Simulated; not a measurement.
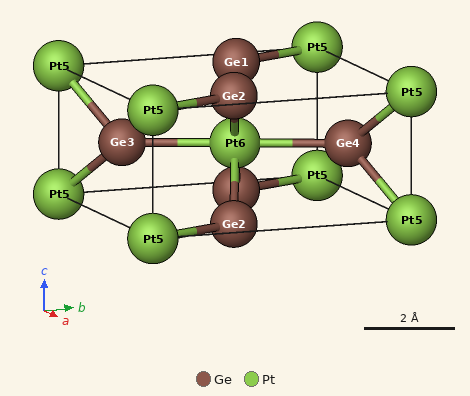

**Figure 1.** The structure as given in the input (ball-and-stick view of the cell of the calculation, seen slightly off an axis; atoms are numbered from 1 in the order of the input). An atom can appear more than once, as a periodic image. Near neighbours in the periodic cell (some may lie outside the picture): Ge has 1 Ge at 2.50 Å and 3 Pt at 2.52 Å; Pt has 6 Ge at 2.52 Å.

**Run report: Ge2Pt, single-point calculation**

System: Ge2Pt (Pnnm, 6 atoms in the cell).
Method: DFT PBE, scalar-relativistic, plane waves, PAW, no spin polarisation.

The structure derives from an entry of the Crystallography Open Database. Figures and captions count atoms from 1; the log counts them from 0 in places.

### The input
```yaml
crystal:
  lattice:
    - [5.7789996829, 0.0, 0.0]
    - [0.0, 6.1969996599, 0.0]
    - [0.0, 0.0, 2.91399984]
  atoms:
    - { symbol: Ge, position: [0.17, 0.625, 0.0] }
    - { symbol: Ge, position: [0.83, 0.375, 0.0] }
    - { symbol: Ge, position: [0.33, 0.125, 0.5] }
    - { symbol: Ge, position: [0.67, 0.875, 0.5] }
    - { symbol: Pt, position: [0.0, 0.0, 0.0] }
    - { symbol: Pt, position: [0.5, 0.5, 0.5] }
basis:
  ecutwfc: 420
kpoints:
  mp_grid: { grid: [4, 4, 6] }
hamiltonian:
  xc: pbe
scf:
  occupations: { method: gaussian, width: 0.1 }
output:
  forces: true
  stress: true
  eigenvalues: true
```

Hardware: 8 threads of Arm Neoverse V2, 24 GiB of memory available, shared host.

Launched with:
```bash
dft run input.yaml --threads 8 --pin off --max-ram 15360MiB --backend cpu --events-out ev --progress --plain --runs-dir out
```

### Log
```
Engine: dft, aarch64-unknown-linux-gnu
Pseudopotentials: kind: paw
Pseudopotential: Ge, paw, valence charge 14, recommended cutoff 420 eV (normal), Ge.paw
Pseudopotential: Pt, paw, valence charge 18, recommended cutoff 420 eV (normal), Pt.paw
Functional definition: PBE
  parameter kappa = 0.804
  parameter beta = 0.06672455060314922
  exchange = pbe_x(kappa = kappa, mu = beta*pi^2/3)
  correlation = pbe_c(beta = beta)
Crystal: 6 atoms, lattice volume = 104.357 Å³
Basis set: ecut = 420 eV, 2031 PW (Γ), exchange–correlation on 80×90×40 points (8 copies of the dense FFT grid, shifted against one another)
Bands: 56, of which v1, the nominal top of the filled ones, is band 46 counted from 1 (45 counted from 0)
Symmetry: 8 space group operations
Space group: Pnnm (ITA 58), of the structure as read, at distance tolerance 4.7e-5 Å
k-points: 36 of 96
Non-local potential: Ge, projectors of the file, l = 0: 2, l = 1: 2, l = 2: 3, l = 3: 1
Non-local potential: Pt, projectors of the file, l = 0: 3, l = 1: 2, l = 2: 2, l = 3: 1
PAW form: soft (Blöchl's): semilocal exchange-correlation on the pseudo side does not see the compensation charge
PAW one-centre angular grid: Ge, 590 points (default); XC on 64 Gauss nodes
PAW one-centre angular grid: Pt, 590 points (default); XC on 64 Gauss nodes
Initial density: superposition of atomic densities (neutral atoms: chi_scale 0, normalization atom), corrected by the library's trained network
Initial wavefunctions: pseudopotential atomic-orbital guess
Functional: x = pbe(κ = 0.804, μ = 0.2195149727645171), c = pbe(β = 0.06672455060314922)
SCF iter   1: F=—  HF=-42227.893901 eV  |F-HF|=—  |Δ(HF+E_count)|=         —  Δρ=2.81e-3  dr2=5.21e-3  ethr=1.77e-3  ⟨swp⟩=5.8  Hψ=6846  notcnv=0  defer=21
preconditioner: auto → Resta (q_TF=auto, 2.672 Å⁻¹)  ε∞=3.6  [insulator: Δε(μ)=0.100 eV  Ē_g=19.522 eV  σ=0.100 eV  W_gap=0.52  n_scr=38 (ndim 8)  ℏωp=31.7 eV  f_vac=0.000  D(μ)=2.08/eV (n_scr^D=8)  ε∞_Penn≈3.6]
SCF iter   2: F=—  HF=-42227.895548 eV  |F-HF|=—  |Δ(HF+E_count)|=   1.65e-3  Δρ=1.39e-3  dr2=1.01e-3  ethr=5.67e-6  ⟨swp⟩=2.0  Hψ=2715  notcnv=0  defer=26
SCF iter   3: F=—  HF=-42227.895810 eV  |F-HF|=—  |Δ(HF+E_count)|=   2.62e-4  Δρ=2.47e-4  dr2=4.32e-5  ethr=1.10e-6  ⟨swp⟩=2.0  Hψ=2499  notcnv=0  defer=1
automatic band count: iteration 3 solves 54 bands in place of 56: the levels show a gap, and the empty bands left out lie too high to hold charge; the band table lists the bands solved (type scf.n_extra_bands for more)
SCF iter   4: F=—  HF=-42227.895876 eV  |F-HF|=—  |Δ(HF+E_count)|=   6.64e-5  Δρ=6.10e-5  dr2=2.99e-6  ethr=4.70e-8  ⟨swp⟩=3.0  Hψ=3402  notcnv=0  defer=1
SCF iter   5: F=—  HF=-42227.895877 eV  |F-HF|=—  |Δ(HF+E_count)|=   1.62e-6  Δρ=2.51e-5  dr2=4.16e-7  ethr=3.25e-9  ⟨swp⟩=4.4  Hψ=6740  notcnv=0  defer=51
automatic band count: iteration 5 solves 56 bands in place of 54: the levels no longer show a gap clear of their residuals, so the SCF keeps every band
SCF iter   6: F=-42227.895877 eV  HF=-42227.895877 eV  |F-HF|=1.08e-8  |Δ(HF+E_count)|=   5.51e-7  Δρ=7.21e-6  dr2=3.01e-8  ethr=1.09e-10  ⟨swp⟩=8.7  Hψ=8752  notcnv=0
SCF 1 converged in 6 iterations: F = -42227.895877 eV  dr2 = 3.01e-8
  greatest PAW one-centre occupation: 1.000 electrons in one spin orbital (limit 2), on the Pt atom at site 5 (counted from 0), in its partial waves of l = 0
```

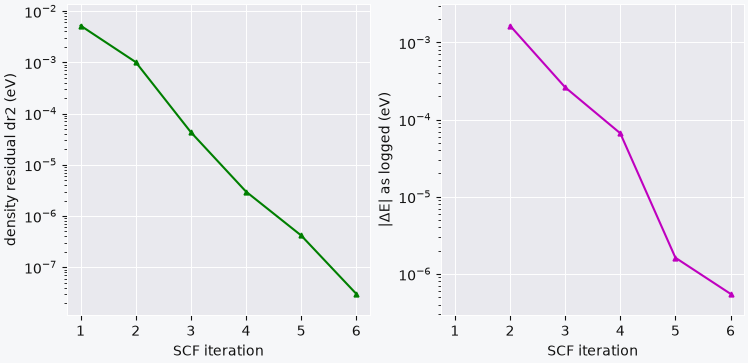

**Figure 2.** Convergence of the self-consistent field: density residual dr2 and size of the energy change against the SCF iteration. The residual falls at every step.

```
SCF converged after 6 iterations
Free energy (F): -42227.895877 eV
Harris-Foulkes:  -42227.895877 eV  (|F-HF|=1.08e-8)
Internal energy: -42227.885268 eV  (E = F + TS)
E sigma→0 (E₀):  -42227.890573 eV
Entropy (-TS):   -0.010609 eV (-1.768 meV/atom)
Fermi energy:    14.699091 eV
--- Per-component energies (eV) ---
  E_band       = -842.391247
  E_kinetic    = 1725.342469
  E_local      = -12353.498775  (includes V_loc(G=0)·N_el)
  E_nonlocal   = 2068.501522
  E_hartree    = 5205.019862
  E_xc         = -829.609349
  E_vxc        = -869.233123  (∫ρ·V_xc dr)
  E_paw        = -26984.687386  (= ΣΔE_a)
  E_vpaw       = -1823.543620  (= ΣTr[D̂ρ^β])
  E_aug_tail   = 0.001698  (compensation charges beyond the density's cutoff)
  E_ewald      = -11058.955310
  E_smearing   = -0.010609  (= −TS)
  E_closure    = -0.000000  (closes the sum)
  Σ components = -42227.895877   (vs F -42227.895877, Δ=0.00e0)
--- Forces (eV/Å), atoms counted from 1 ---
  atom   1  Ge    -0.36954445     0.09706026     0.00000000
  atom   2  Ge     0.36954445    -0.09706026     0.00000000
  atom   3  Ge     0.36954445     0.09706026     0.00000000
  atom   4  Ge    -0.36954445    -0.09706026     0.00000000
  atom   5  Pt     0.00000000     0.00000000     0.00000000
  atom   6  Pt     0.00000000     0.00000000     0.00000000
  max |Σ_I F_I| component: 5.55e-17 eV/Å
--- Stress (GPa, compression-positive) ---
        7.098489       0.000000       0.000000
        0.000000       4.612246       0.000000
        0.000000       0.000000       7.203974
  P = ⅓ Tr σ = 6.3049 GPa (63.049 kbar)
--- Band table (eV; the first three rows and the last of 36) ---
  k-point 0: bands = ["-84.3473", "-84.3473", "-38.6802", "-38.6797", "-38.5289", "-38.5283", "-38.4900", "-38.4900", "-10.0246", "-10.0197", "-9.9518", "-9.9504", "-9.9188", "-9.9120", "-9.9115", "-9.9041", "-9.8858", "-9.8829", "-9.8787", "-9.8767", "-9.8694", "-9.8622", "-9.8407", "-9.8403", "-9.8195", "-9.8093", "-9.7803", "-9.7713", "1.9531", "4.1660", "6.0426", "6.1357", "7.5645", "8.5609", "8.7519", "9.9471", "10.1674", "11.0139", "11.1503", "11.3855", "11.4433", "12.0982", "12.1390", "12.2068", "12.2443", "12.4589", "16.1220", "18.9783", "19.8360", "20.1036", "20.5365", "20.8883", "21.0293", "23.1490", "23.5912", "23.5965"]
  k-point 1: bands = ["-84.3459", "-84.3459", "-38.6766", "-38.6761", "-38.5266", "-38.5266", "-38.5257", "-38.5252", "-10.0034", "-9.9988", "-9.9258", "-9.9254", "-9.9236", "-9.9181", "-9.9081", "-9.9018", "-9.8929", "-9.8882", "-9.8827", "-9.8809", "-9.8755", "-9.8755", "-9.8486", "-9.8478", "-9.8164", "-9.8073", "-9.7772", "-9.7698", "2.4582", "4.6119", "6.2400", "6.3897", "8.3048", "8.8940", "9.3404", "10.0180", "10.1677", "10.2606", "10.7596", "11.0982", "11.6925", "11.8058", "12.1006", "12.4100", "12.8075", "13.4050", "15.8505", "16.4349", "18.0034", "19.6482", "20.0942", "20.5651", "20.7491", "21.0701", "21.7685", "22.1950"]
  k-point 2: bands = ["-84.3433", "-84.3433", "-38.6693", "-38.6690", "-38.5993", "-38.5992", "-38.5193", "-38.5190", "-9.9713", "-9.9690", "-9.9468", "-9.9440", "-9.9089", "-9.9058", "-9.9036", "-9.9011", "-9.8924", "-9.8871", "-9.8786", "-9.8763", "-9.8686", "-9.8647", "-9.8614", "-9.8569", "-9.8093", "-9.8043", "-9.7681", "-9.7644", "3.9042", "5.7898", "6.6448", "6.8675", "9.3297", "9.4368", "9.7171", "9.8064", "10.0592", "10.3071", "11.1027", "11.1747", "11.4159", "11.5571", "12.1673", "12.7196", "13.9308", "13.9474", "13.9995", "15.2965", "16.3251", "16.9960", "17.5053", "18.8671", "19.9892", "20.4571", "21.3544", "22.0130"]
  k-point 35: bands = ["-84.3419", "-84.3419", "-38.6655", "-38.6655", "-38.6353", "-38.6353", "-38.5160", "-38.5160", "-9.9603", "-9.9603", "-9.9538", "-9.9538", "-9.9260", "-9.9260", "-9.9049", "-9.9049", "-9.8907", "-9.8907", "-9.8715", "-9.8715", "-9.8521", "-9.8521", "-9.8434", "-9.8434", "-9.8069", "-9.8069", "-9.7605", "-9.7605", "5.7846", "5.7846", "7.7307", "7.7307", "8.9212", "8.9212", "9.0298", "9.0298", "10.3788", "10.3788", "10.6047", "10.6047", "11.3866", "11.3866", "11.7704", "11.7704", "14.4337", "14.4337", "15.6400", "15.6400", "17.5863", "17.5863", "18.8118", "18.8118", "19.9633", "19.9633", "20.8226", "20.8226"]
```

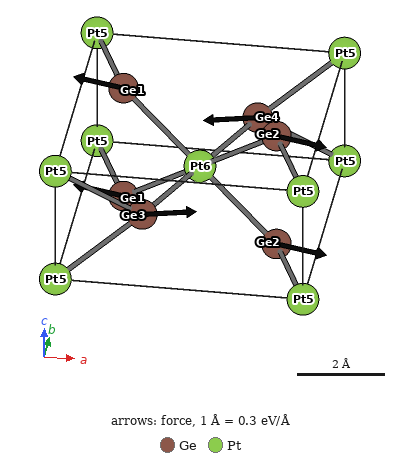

**Figure 3.** Forces on the atoms as black arrows (ball-and-stick view of the cell of the calculation, seen at an oblique angle; atoms are numbered from 1 in the order of the input). The largest act on all 4 Ge atoms (0.38 eV/Å). The geometry is not a stationary point of this energy.

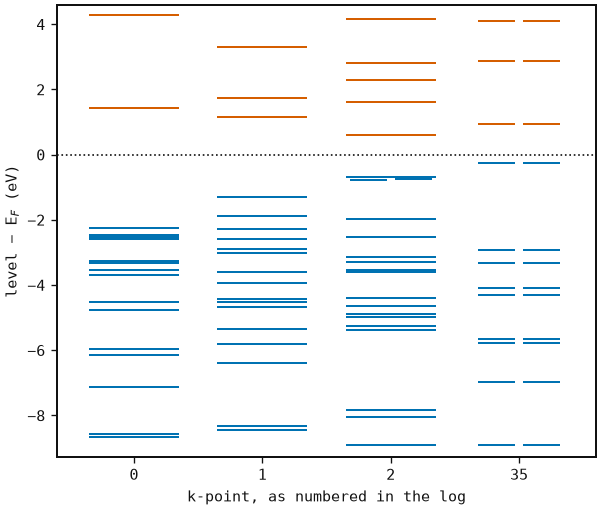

**Figure 4.** Kohn–Sham levels near the Fermi level (dotted) at the few k-points that the log prints; levels within 0.02 eV of each other stand side by side. The system is metallic on the full mesh.

### Results in brief

```csv
quantity,value
outcome,converged
space group (tolerance 0.01 Å),Pnnm (58)
electrons treated,92
free energy,−42227.8959 eV
Fermi energy,14.699 eV
gap on the k-point mesh,none (metallic)
pressure,6.30 GPa
largest force (length of the vector),0.382 eV/Å
wall time,1.7 s (CPU time 11 s)
peak memory,0.63 GiB
```

Spin–orbit coupling is left out, which matters for Pt. The cell is under a pressure of 6.3 GPa at this level, so it is not at its equilibrium volume.
